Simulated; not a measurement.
The calculation's input:

```
crystal:
  lattice:
    - [4.40143853, 0.0, 0.0]
    - [0.0, 4.40143853, 0.0]
    - [0.0, 0.0, 4.40143853]
  atoms:
    - { symbol: Al, position: [0.5, 0.5, 0.0] }
    - { symbol: Al, position: [0.5, 0.0, 0.5] }
    - { symbol: Al, position: [0.0, 0.5, 0.5] }
    - { symbol: Ga, position: [0.0, 0.0, 0.0] }
    - { symbol: "N", position: [0.74416343, 0.74416343, 0.25583657] }
    - { symbol: "N", position: [0.74416343, 0.25583657, 0.74416343] }
    - { symbol: "N", position: [0.25583657, 0.74416343, 0.74416343] }
    - { symbol: "N", position: [0.25583657, 0.25583657, 0.25583657] }
basis:
  ecutwfc: 500
  fft_grid_basis: typed
kpoints:
  mp_grid: { grid: [6, 6, 6] }
hamiltonian:
  xc: pbe
  pseudopotentials: { kind: paw }
scf:
  occupations: { method: gaussian, width: 0.05 }
  n_extra_bands: 8
output:
  forces: true
  stress: false
  eigenvalues: true
  bader: false
  write_density: false
  volumetric_format: npy
  band_densities:
    - { e_range: [-2.33, -1.72] }
    - { e_range: [1.72, 2.33] }
    - { e_range: [-8.32, -6.11] }
    - { e_range: [-6.11, -3.92] }
    - { e_range: [-8.33, -1.7] }
    - { e_range: [-14.46, -13.32] }
    - { e_range: [-16.94, -14.95] }
  dos:
    e_range: [-30, 8]
    de: 0.02
    method: { smearing: { sigma: 0.03, scheme: gaussian } }
    projected: { site_lists: { Al: [Al], Ga: [Ga], "N": ["N"] } }
checkpoint:
  read: start.run
  write: ck
  compress: false
  write_wavefunctions: false
  write_every: 100000
```

Run with:

```sh
dft run input.yaml --threads 2 --pin off --max-ram 4096MiB --backend cpu --events-out ev --progress --plain --runs-dir out
```

The picture shows the conventional cell (a = 4.40 Å, b = 4.40 Å, c = 4.40 Å, α = 90.00°, β = 90.00°, γ = 90.00°).

Space group P-43m; the calculation finds a residual pressure of about 5 GPa at this fixed cell. The cell comes from a database of computed structures, not from a measurement.

Computed with DFT PBE, scalar-relativistic, plane waves, PAW.

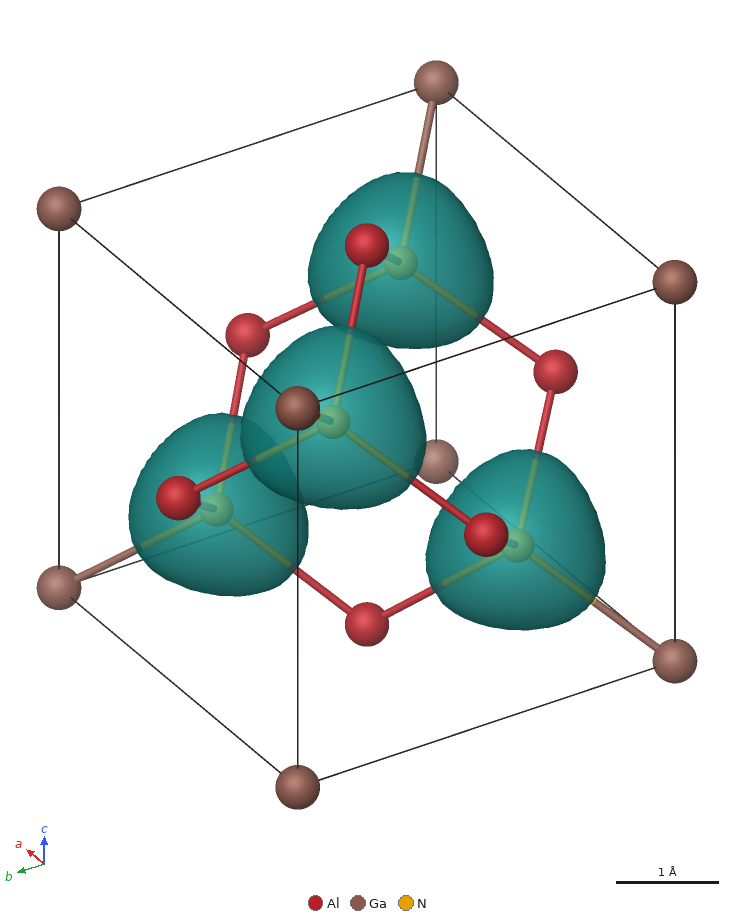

Al₃GaN₄. Density of the Kohn–Sham states from −6.6 to 0.0 eV about the valence-band maximum (the whole upper valence band), scaled to one electron a cell: teal surface at 0.02 1/Å³, in the conventional cell seen at an oblique angle.

Core electrons are frozen (PAW), so the fields are smoothed inside the atomic spheres.

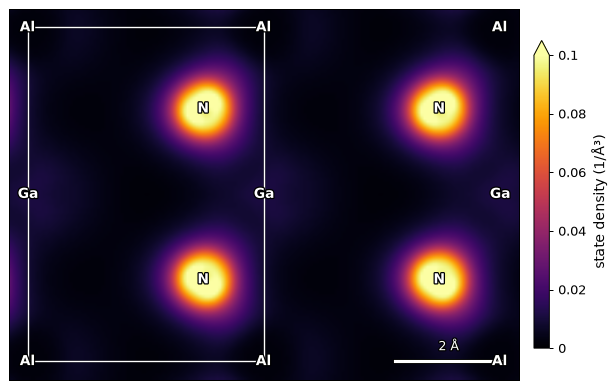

The same field as a map on the (011) plane of the conventional cell.

Which atoms and orbitals make up these states?

Löwdin projections on the PAW files' atomic orbitals give N 2p (75 %) and Al 3p (10 %).
In space (atomic cells sized by Bader volumes) the density divides as N about 90 %, Ga little and Al little.
The group holds 24 electrons when full, in the cell of the calculation (8 atoms).

Time and hardware: of two timed runs behind this (inputs of 8 atoms), the shorter took 6.2 s of wall time and the longer 95 s, on 2 threads of Arm Neoverse N1. The hosts were shared, so the times are rough. The program was a development build.
